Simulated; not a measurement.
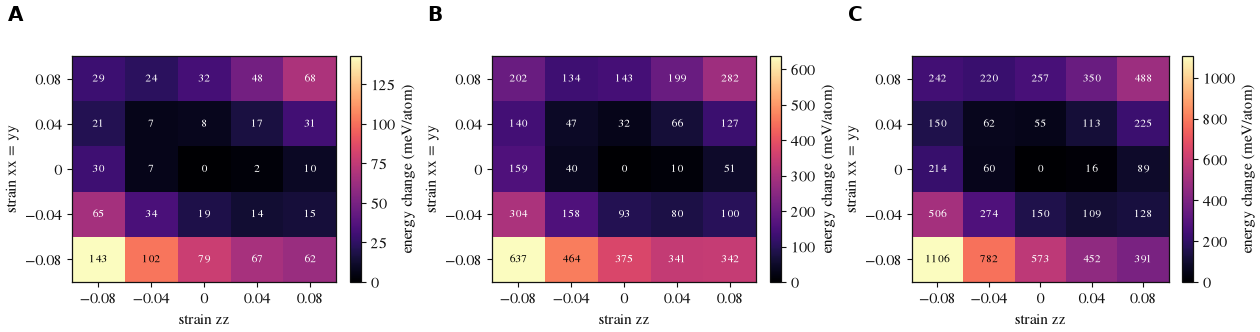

Each panel shows the map of the energy change over strain zz and strain xx = yy for one of these solids: LiCl, Fm-3m (No. 225), 16.9 Å³/atom; Mo, Im-3m (No. 229), 15.5 Å³/atom; YN, Fm-3m (No. 225), 14.5 Å³/atom.

How it was computed, with an electronic-structure code: biaxial strain in the xy plane and strain along z of a crystal, fractional coordinates fixed, by plane-wave density functional theory with PAW datasets, free energies less that of the undisturbed cell, pressure positive in compression. Level: PBE, no spin polarisation.

Which panel belongs to which solid?

Answer. A is LiCl (energy change from 0 meV/atom to 143 meV/atom); B is YN (energy change from 0 meV/atom to 637 meV/atom); C is Mo (energy change from 0 meV/atom to 1106 meV/atom).

For LiCl, limits of the calculation: reference crystal is not relaxed.

For Mo, limits of the calculation: reference crystal is not relaxed.

For YN, limits of the calculation: gap closes along the scan on a mesh chosen for the insulator; narrow smearing for a metal; reference crystal is not relaxed.

Run times: 75 of the runs behind this (PBE single point) needed 0.55 to 12 s of wall time each (median 3.9 s), on one thread of various AMD EPYC and Arm Neoverse processors. The hosts were shared with other jobs. The program was a development build.
